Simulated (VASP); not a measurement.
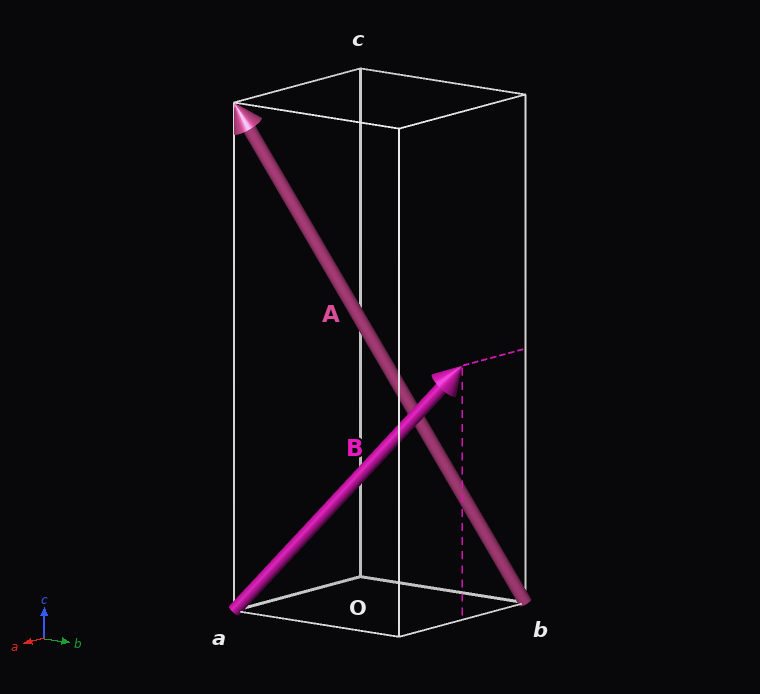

For Ba₂CuHgO₄, a cell listed in the Materials Project, as set up for an electronic-structure calculation: each arrow starts at a corner of the unit cell and ends on its surface; where a tip isn't a corner, dashed lines run from it parallel to the axes. The drawing is computed from the coordinates (standard cell, symmetry found to 0.002 Å).

a = 3.934 Å, b = 3.934 Å, c = 9.828 Å, α = 90.00°, β = 90.00°, γ = 90.00°.

Index the directions.

Arrow A runs from (0, 1, 0) to (1, 0, 1), so [1 −1 1]; Arrow B runs from (1, 0, 0) to (1/2, 1, 1/2), so [−1 2 1].

How long is the vector ua + vb + wc in each case, and what angles do the directions make?

A 11.293 Å; B 13.189 Å. A–B: 70.3°.

In P4/mmm, No. 123, how many directions are equivalent to A (Laue class 4/mmm, both senses counted)?

8.

The PBE single point behind this (8 atoms in its input) took 5.4 min (wall time) on one MPI rank of Intel Xeon Platinum 8375C (Ice Lake). The command was `mpirun -np 1 vasp_std > vasp.out`. The host was shared, so the time is rough.
